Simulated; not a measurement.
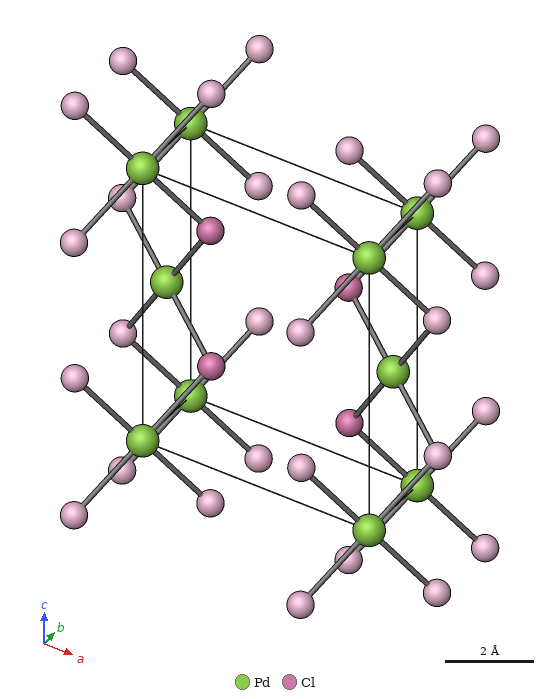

The figure gives a ball-and-stick picture of the atoms, viewed slightly off an axis. The conventional unit cell is drawn as a box. Neighbours across the faces are drawn wherever a bond reaches them, in fainter colours.

Cell dimensions are a = 5.64 Å, b = 3.97 Å, c = 6.45 Å, α = 90.00°, β = 107.63°, γ = 90.00°.

Question: What ratio of elements does the structure have?

Answer: PdCl₂. The cell holds 2 Pd, 4 Cl, counting shared atoms by their share.

Question: What space-group symmetry does the structure have?

Answer: P2_1/c (No. 14), with Pd on 2a and Cl on 4e.

Question: Which atoms are bonded to Pd?

Answer: Four Cl in a square planar arrangement at about 2.3 Å.

Question: Describe the connectivity.

Answer: The contacts within bonding distance build PdCl2 layers parallel to (100).

Starting structure: a structure listed in the Materials Project. Earlier steps of the study may have refined or changed the cell and positions. A calculation with the program used it as input.

Time and hardware: the PBE+D3(BJ) single point behind this (6 atoms in its input) took 16 s of wall time on one thread of Arm Neoverse N1. The host was shared, so the time is rough. The program was a development build.
